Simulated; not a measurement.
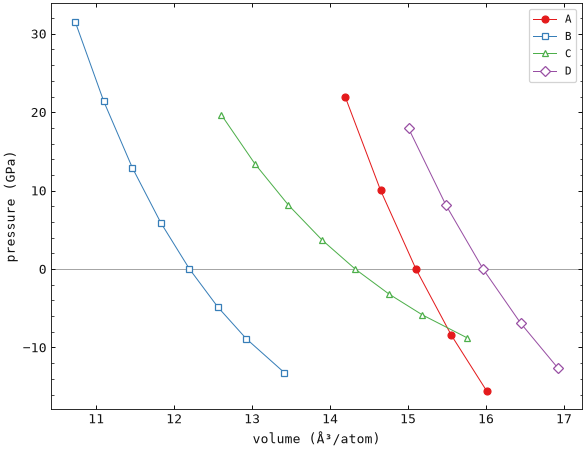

The picture above shows the pressure against volume, with one curve for each compound, for Cu₃Pd, HfIr₃, TiZn₃ and ZrPt₃ (all in space group Pm-3m (No. 221)). The labels are replaced by letters.

Method: third-order Birch-Murnaghan fit to density functional energies at scaled volumes of the given relaxed cell, shape and atoms relaxed at each volume; energies count from the fitted minimum; plane waves with PAW datasets, Γ-centred k mesh. Level: PBEsol, no spin polarisation.

- wave cutoff: 420 eV
- occupations: Gaussian
- smearing width: 0.1 eV

### Which letter stands for which compound?

A: HfIr3; B: Cu3Pd; C: TiZn3; D: ZrPt3.

Caveats: no spin polarisation, a magnetic state may lie lower (TiZn3).

Cost: 26 of the runs behind this (inputs of 4 atoms) took 5.2 to 59 s of wall time each (median 8.9 s), on one thread of Arm Neoverse V1 or Arm Neoverse V2. The hosts were shared, so the times are rough. The program was a development build.
